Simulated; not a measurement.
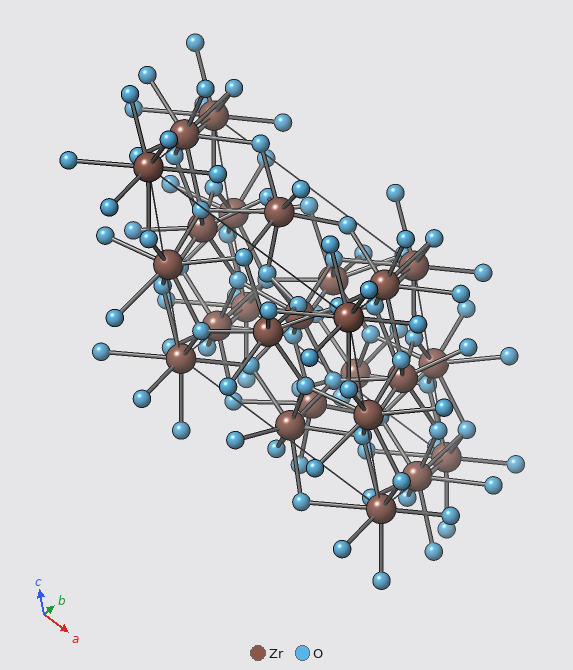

The figure gives a ball-and-stick picture of the atoms, viewed slightly off an axis. Thin lines show the simulation cell, with boundary atoms drawn in all their periodic places. Some atoms of the next cells are drawn as well. Cell: a = 7.242 Å, b = 7.242 Å, c = 7.357 Å, α = 119.48°, β = 119.48°, γ = 90.00°.

- Chemical formula Zr8O17.
- Symmetry: P1 (translations only).
- Cell content 8 Zr, 17 O; Z = 1.

Starting structure: a structure listed in the Materials Project, repeated into a supercell with a point defect put in. Later steps of the study changed the cell or its atoms. The atoms were relaxed in a fixed cell with DFT PBE, scalar-relativistic, plane waves, PAW.

A run of the PBE relaxation behind this (25 atoms in its input) took 1.8 min on 4 threads of Arm Neoverse V1, with a peak memory of 1.1 GiB. The host was shared, and the program was a development build.
